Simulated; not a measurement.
Consider Ni3Ge.

The calculation's input:

```
crystal:
  lattice:
    - [3.45826625, 0.0, 0.0]
    - [0.0, 3.45826625, 0.0]
    - [0.0, 0.0, 3.45826625]
  atoms:
    - { symbol: Ni, position: [0.5, 0.0, 0.5], spin: 1.5 }
    - { symbol: Ni, position: [0.0, 0.5, 0.5], spin: 1.5 }
    - { symbol: Ni, position: [0.5, 0.5, 0.0], spin: 1.5 }
    - { symbol: Ge, position: [0.0, 0.0, 0.0] }
magnetization:
  spin_polarized: true
kpoints:
  mp_grid: { grid: [8, 8, 8] }
scf:
  occupations: { method: fermi_dirac, width: 0.05 }
  lower_state_search: "off"
hamiltonian:
  xc: lda
  pseudopotentials: { kind: paw }
output:
  forces: true
  stress: true
  eigenvalues: true
  populations: true
  write_density: true
  write_potential: true
  elf: true
  volumetric_format: npy
```

Command:

```sh
dft run input.yaml --threads 2 --pin off --max-ram 6144MiB --backend cpu --events-out ev --progress --plain --runs-dir out
```

Below, planes, directions and counts refer to the conventional cell (a = 3.46 Å, b = 3.46 Å, c = 3.46 Å, α = 90.00°, β = 90.00°, γ = 90.00°).

Space group Pm-3m; a structure from a database of computed crystals, not necessarily the ambient phase; computed pressure about 7 GPa in this cell; the program warned that a starting moment wasn't kept; spin-polarised, but the moments vanished.

Theory: DFT, LDA, PAW with the program's default frozen-core files, scalar-relativistic.

> What will maps of the valence pseudo-density and electron localisation function show?

Ni–Ge (2.45 Å): ρ at the midpoint is about 0.39 e/Å³; the ELF is about 0.35 at the midpoint.

> Metal or insulator at this level of theory?

It has no gap at the Fermi level at this level of theory.

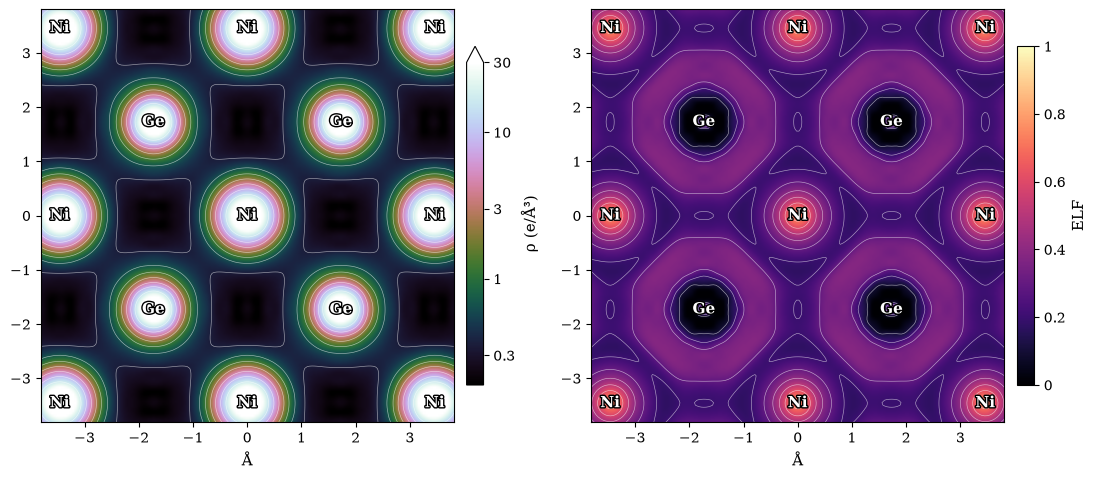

Computed valence pseudo-density and electron localisation function on the (001) plane of the conventional cell, in this order. 

Cost: the run behind this (4 atoms in its input) needed 10 s (wall time) on 2 threads of Arm Neoverse V2, with a peak memory of 0.38 GiB. The host was shared, and the program was a development build.
